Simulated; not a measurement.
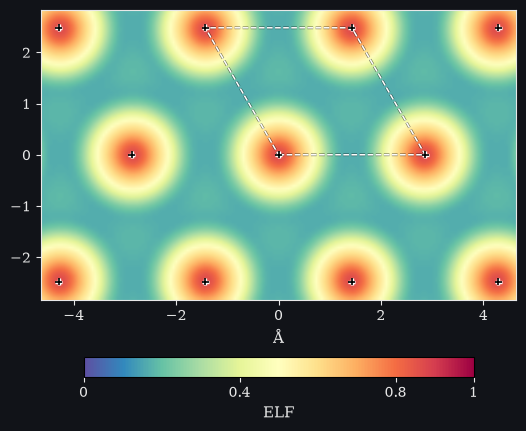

The ELF on a plane through atoms (crosses mark nuclei in the plane).

These are results of an electronic-structure code, DFT PBE, scalar-relativistic, plane waves, PAW, not measurements.

Candidates:
A. Ag, a = 2.86 Å, b = 2.86 Å, c = 21.09 Å, α = 90.00°, β = 90.00°, γ = 120.00°. Space group R-3m; a cell that goes back to a database of computed crystals (as listed there, or changed since), not necessarily the ambient phase; computed pressure about 8 GPa in this cell; computed without spin polarisation.
B. Ta, a = 3.32 Å, b = 3.32 Å, c = 3.32 Å, α = 90.00°, β = 90.00°, γ = 90.00°. Space group Im-3m; a cell that goes back to a database of computed crystals (as listed there, or changed since), not necessarily the ambient phase; computed without spin polarisation.
C. ZnO, a = 3.28 Å, b = 3.28 Å, c = 5.29 Å, α = 90.00°, β = 90.00°, γ = 120.00°. Space group P6₃mc; a cell that goes back to a database of computed crystals (as listed there, or changed since), not necessarily the ambient phase.

Question: Which system is this?

Answer: Candidate A: Ag on the (001) plane of the conventional cell, which holds Ag. Ag–Ag (2.86 Å): the ELF is about 0.15 at the midpoint; no shared electron pair shows on this line.

Time and hardware: 3 timed runs behind this (PBE cell relaxation) took 6.6 s to 2.1 min of wall time each, on 1 to 4 threads of Arm Neoverse V1 or Intel Xeon 6975P-C (Granite Rapids). Launch command of the longest: `dft run input.yaml --threads 1 --pin off --max-ram 3072MiB --backend cpu --events-out ev --progress --plain --runs-dir out`. The hosts were shared, so the times are rough. The program was a development build.
